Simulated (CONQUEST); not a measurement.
# A series of single points on TaN

System: TaN (Fm-3m, 4 atoms in the cell).
Method: Kohn-Sham DFT of a periodic cell, PBEsol, PseudoDojo NC PBEsol, no spin polarisation (CONQUEST 1.3).

The 7 runs differ only in the geometry, by an even scaling of the cell at fixed fractional positions. The structure derives from a Materials Project entry.

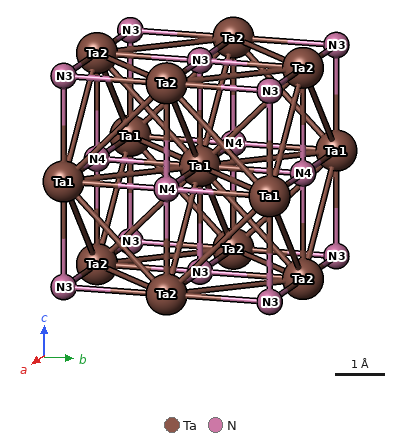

Figure 1. The structure of run 4 (ball-and-stick view of the cell 2 times as large as that of the calculation, set on its symmetry axes, seen slightly off an axis; atoms are numbered from 1 in the order of the input). An atom can appear more than once, as a periodic image.

**Input of run 4**
```
IO.Title TaN
IO.Coordinates coords.dat
IO.FractionalAtomicCoords T
IO.Iprint 2
IO.Iprint_init 1
General.NumberOfSpecies 2
General.PseudopotentialType hamann
AtomMove.TypeOfRun static
AtomMove.FullStress T
Grid.PointsAlongX 36
Grid.PointsAlongY 36
Grid.PointsAlongZ 48
DM.SolutionMethod diagon
Diag.MPMesh T
Diag.GammaCentred T
Diag.MPMeshX 9
Diag.MPMeshY 9
Diag.MPMeshZ 6
Diag.kT 0.00183747
minE.SCTolerance 1e-6
SC.MaxIters 100
IO.AtomChargeOutput T
%block ChemicalSpeciesLabel
1 180.950 Ta
2 14.010 N
%endblock
```

Command:
```bash
OMP_NUM_THREADS=1 Conquest
```

Lattice vectors (Å) and fractional positions of run 4:
```
   3.127283    0.000000    0.000000
   0.000000    3.127283    0.000000
   0.000000    0.000000    4.422646
Ta  0.000000  0.000000  0.500000
Ta  0.500000  0.500000  0.000000
N   0.000000  0.000000  0.000000
N   0.500000  0.500000  0.500000
```

Run 6 has the same physical settings and fractional positions; its lattice vectors (Å) are:
```
   3.168436    0.000000    0.000000
   0.000000    3.168436    0.000000
   0.000000    0.000000    4.480845
```

**Results, with one run withheld**

```csv
run,volume per atom (Å³),"free energy per atom, from the lowest run given (meV)",pressure (GPa)
1,10.164,17.79,15.31
2,10.381,3.04,6.57
3,10.597,0.00,−2.28
4,10.813,7.99,−8.87
5,11.030,23.39,−14.14
6,11.246,?,?
7,11.462,77.10,−24.68
```

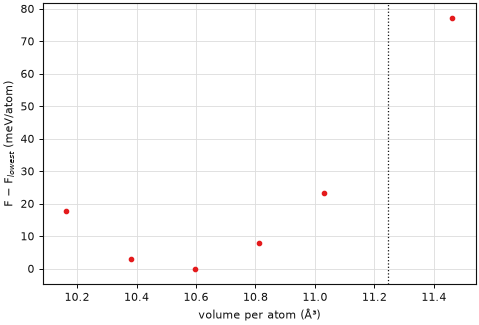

Figure 2. Free energy per atom of the runs given; the dotted line marks run 6.

Estimate the energy of run 6 from the others.

A cubic polynomial in V^(−2/3) (the Birch–Murnaghan form), fitted to the 6 runs given, misses them by at most 0.45 meV per atom. With x = V^(−2/3) − 0.20559 Å⁻², it reads F = 3.5281 − 3023 x + 6.2483e+05 x² + 3.6795e+06 x³ (meV per atom). At run 6 it gives 47.18 meV per atom, and the run itself gives 46.82. The slope of the fit gives a pressure −dF/dV of −19.93 GPa there, and the run prints −20.21 GPa. The two needn't agree exactly: the fit is approximate, and the printed stress carries an error of its own. The fit has its minimum at 10.545 Å³ per atom, where V d²F/dV² gives 380 GPa: the bulk modulus at this level, since symmetry fixes the shape and the positions.

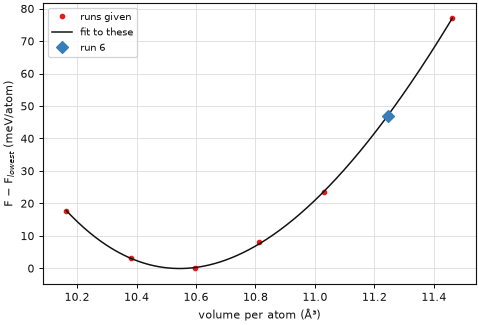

Figure 3. The fit and the withheld run.

**Some lines of the output (run 6)**
```
[...]
          DFT Total Energy                 :      -150.938485903263199 Ha
          Free Energy (E-TS)               :      -150.939760335046230 Ha
          DFT Total Energy                 :      -150.937571913098225 Ha
          Free Energy (E-TS)               :      -150.939248991172860 Ha
          DFT Total Energy                 :      -150.938585962054731 Ha
          Free Energy (E-TS)               :      -150.939240802331028 Ha
          DFT Total Energy                 :      -150.938605641186456 Ha
          Free Energy (E-TS)               :      -150.939239623470002 Ha
          DFT Total Energy                 :      -150.938607547477943 Ha
          Free Energy (E-TS)               :      -150.939239812945573 Ha
          DFT Total Energy                 :      -150.938607886726459 Ha
      | Free Energy as E-TS      =      -150.939239812945573 Ha
      |* DFT total energy        =      -150.938607886726459 Ha
    force: Average pressure:    -20.20873044 GPa
```

Notes: Spin–orbit coupling is left out, which matters for Ta. With a small basis of atomic orbitals these values can differ much from converged plane-wave results.

Timing: 7 timed runs behind this (PBEsol equation of state) needed 4.4 to 5.5 min of wall time each (median 4.8 min), on one thread of Intel Xeon Platinum 8488C (Sapphire Rapids). The hosts were shared, so the times are rough.
